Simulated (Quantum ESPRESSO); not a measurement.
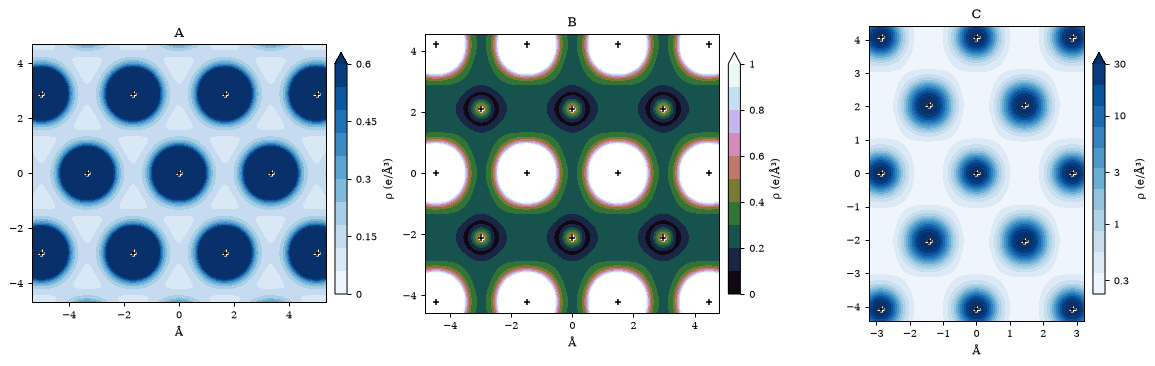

The valence charge density (pseudo) of 3 systems, each on a plane through atoms (crosses mark nuclei in the plane).

Theory: Quantum ESPRESSO 7.5, Kohn-Sham DFT of a periodic cell, PBE, SSSP 1.3 efficiency PBE.

System 1: GaCo, the (011) plane of the conventional cell. Space group Pm-3m; spin-polarised, but the moments vanished.

```cif
data_structure
_symmetry_space_group_name_H-M 'P 1'
_symmetry_Int_Tables_number 1
_cell_length_a 2.8780
_cell_length_b 2.8780
_cell_length_c 2.8780
_cell_angle_alpha 90.000
_cell_angle_beta 90.000
_cell_angle_gamma 90.000
_cell_volume 23.84
loop_
_atom_site_label
_atom_site_type_symbol
_atom_site_fract_x
_atom_site_fract_y
_atom_site_fract_z
_atom_site_occupancy
Ga1 Ga 0.50000 0.50000 0.50000 1
Co1 Co 0.00000 0.00000 0.00000 1
```

System 2: AlRh, the (011) plane of the conventional cell. Space group Pm-3m; a structure from a database of computed crystals, not necessarily the ambient phase; computed pressure about 4 GPa in this cell.

System 3: In, the (001) plane of the conventional cell. Space group P6₃/mmc; a structure from a database of computed crystals, not necessarily the ambient phase.

```cif
data_structure
_symmetry_space_group_name_H-M 'P 1'
_symmetry_Int_Tables_number 1
_cell_length_a 3.3355
_cell_length_b 3.3355
_cell_length_c 5.5091
_cell_angle_alpha 90.000
_cell_angle_beta 90.000
_cell_angle_gamma 120.000
_cell_volume 53.08
loop_
_atom_site_label
_atom_site_type_symbol
_atom_site_fract_x
_atom_site_fract_y
_atom_site_fract_z
_atom_site_occupancy
In1 In 0.66667 0.33333 0.75000 1
In2 In 0.33333 0.66667 0.25000 1
```

Which map belongs to which system?

Panel A is system 3, In: the plane holds In. In–In (3.34 Å): the density is about 0.13 e/Å³ at the midpoint. Panel B is system 2, AlRh: the plane holds Rh and Al. Al–Rh (2.58 Å): ρ at the midpoint is about 0.35 e/Å³. Panel C is system 1, GaCo: the plane holds Ga and Co. Ga–Co (2.49 Å): ρ is about 0.33 e/Å³ halfway.

Run times: 3 timed runs behind this (PBE single point; inputs of 2 atoms) took 14 s to 3.6 min of wall time each, on 1 to 2 threads of Arm Neoverse V1 or Arm Neoverse V2. The hosts were shared with other jobs.
